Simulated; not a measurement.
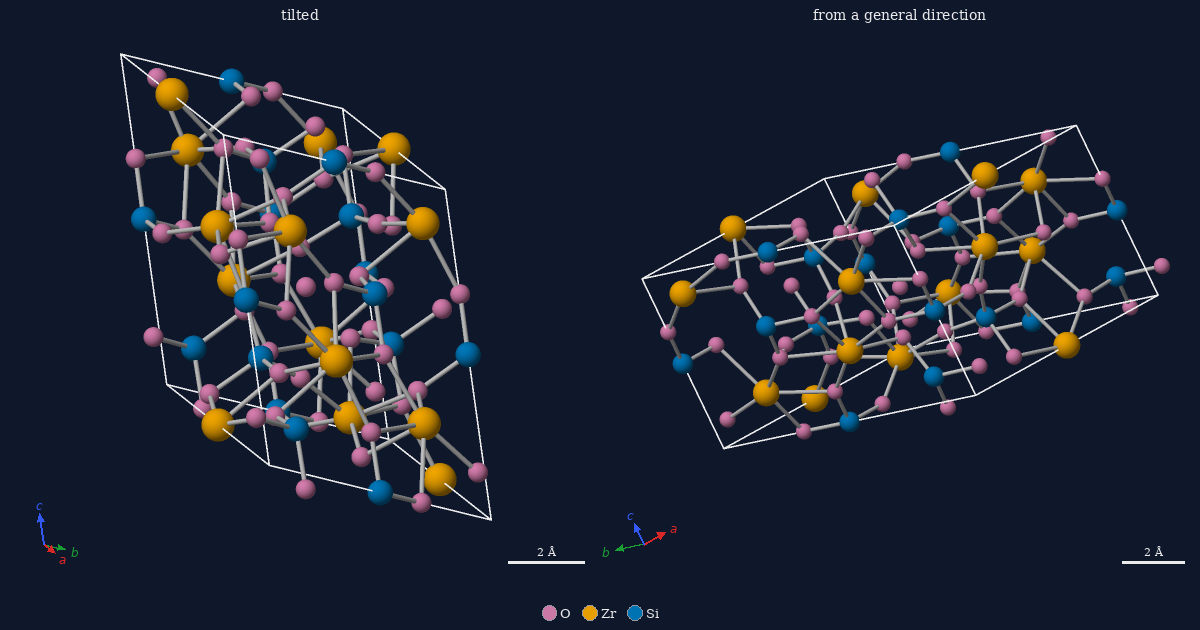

This ball-and-stick model is shown slightly off an axis and from a general direction. The edges of the supercell are marked. The host is ZrSiO$_{4}$, in a cell of 48 sites, and the cell carries a charge of +2.

> Spot the defect.

Oxygen on a zirconium site (an antisite). It has no bonds drawn to it. Some metal-metal contacts may not be counted.

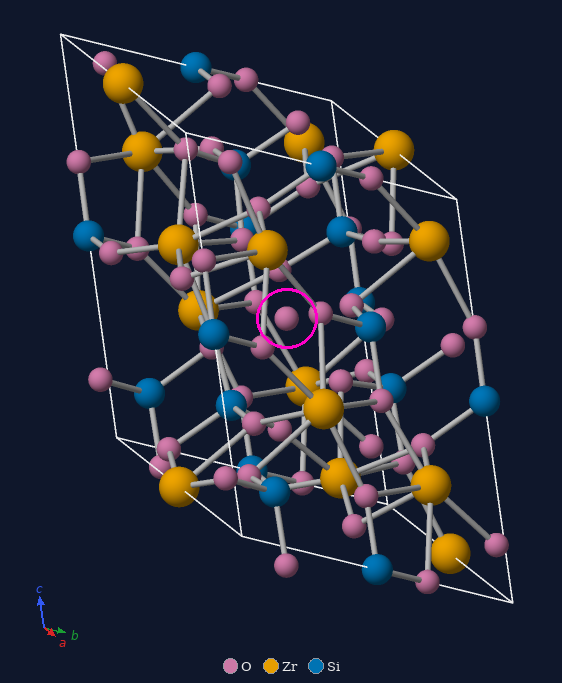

The same cell with a ring at the defect's site.

The atoms were relaxed in the host's cell with DFT PBE, scalar-relativistic, plane waves, PAW.

Run time: the PBE relaxation behind this (48 atoms in its input) took 7.2 min (wall time) on 4 threads of Arm Neoverse N1, with a peak memory of 1.9 GiB. The machine was shared, and the program was a development build.
